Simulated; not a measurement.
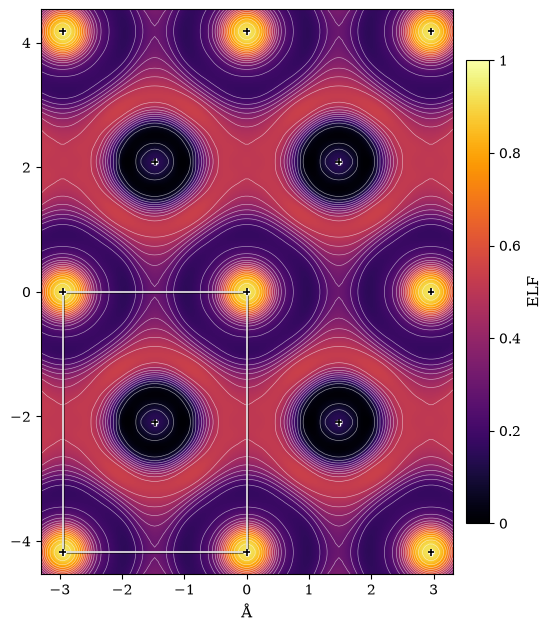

The ELF on a plane through atoms (crosses mark nuclei in the plane).

The calculation used Kohn-Sham DFT of a periodic cell, HSE06, built-in PAW.

Candidates:
A. Ge, a = 4.00 Å, b = 4.00 Å, c = 6.60 Å, α = 90.00°, β = 90.00°, γ = 120.00°. Space group P6₃/mmc; a cell that goes back to a database of computed crystals (as listed there, or changed since), not necessarily the ambient phase.
B. Al, a = 2.79 Å, b = 2.79 Å, c = 4.83 Å, α = 90.00°, β = 90.00°, γ = 120.00°. Space group P6₃/mmc; a cell that goes back to a database of computed crystals (as listed there, or changed since), not necessarily the ambient phase.
C. AlCu, a = 2.96 Å, b = 2.96 Å, c = 2.96 Å, α = 90.00°, β = 90.00°, γ = 90.00°. Space group Pm-3m; a cell that goes back to a database of computed crystals (as listed there, or changed since), not necessarily the ambient phase; computed pressure about 3 GPa in this cell.

### Which candidate gave the map?

Candidate C: AlCu on the (11̄0) plane of the conventional cell, which holds Cu and Al. Al–Cu (2.56 Å): the ELF is about 0.40 at the midpoint.

Wall times: HSE06 single point (2 runs, 2 atoms), 13 to 20 s each; HSE06 band structure (4 atoms), 1.8 min. They ran on one NVIDIA H100 GPU, with 2 threads of AMD EPYC 7R13 (Zen 3). This isn't a like-for-like benchmark. The hosts were shared, so the times are rough. The program was a development build.
